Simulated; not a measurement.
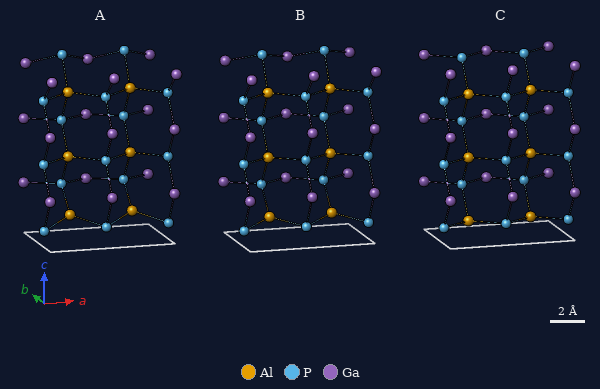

3 geometries from one relaxation of a slab of composition AlGaP$_{2}$ (cut from the P-4m2 phase), in shuffled order. A ball-and-stick model of the 2 × 1 repeat of the cell, outlined in the plane, without the vacuum, seen slightly off an axis.

Case: (1 0 0) slab, atoms relaxed. The slab is the (1 0 0) face of AlGaP2.

Level of theory: DFT PBE, scalar-relativistic, plane waves, PAW. (plane-wave cutoff 420 eV; k-point mesh 7 × 5 × 1; occupations gaussian; smearing width 0.05 eV; no spin polarisation; dipole correction; atoms relaxed in a fixed cell; force threshold 0.02 eV/Å; at most 60 steps)

### Order the frames from highest to lowest energy.

C, B, A. They are steps 0, 2, 6, at +1.366 eV per cell of the calculation, +91.6 meV per cell of the calculation relative to the last. The largest moves relative to the layer's centre, 0.54 Å, are those of Al and Ga atoms. Largest moves by element: Ga 0.54 Å, Al 0.54 Å, P 0.21 Å. The cell doesn't change. Among the contacts that change: Ga–P 2.388 → 2.342 Å, Al–P 2.381 → 2.335 Å, Ga–P 2.388 → 2.419 Å, Al–P 2.381 → 2.409 Å. Among the angles between lasting bonds that change: Al–P–Ga 109.4° → 90.5°, Al–P–Ga 109.4° → 90.5°, Ga–P–Ga 109.3° → 94.7°. The energy falls by 1.366 eV per cell of the calculation in 5 accepted moves (6 points after the start). The largest force component goes from 1.5 to 0.014 eV/Å. 1 step only repeated the SCF at the same geometry.

Run time: the PBE relaxation behind this (12 atoms in its input) needed 7.2 min of wall time on one thread of Intel Xeon at 2.5 GHz (Skylake/Cascade Lake), with a peak memory of 0.74 GiB. Launch command: `dft run input.yaml --threads 1 --pin off --max-ram 2560MiB --backend cpu --events-out ev --progress --plain --runs-dir out`. The host was shared, and the program was a development build.
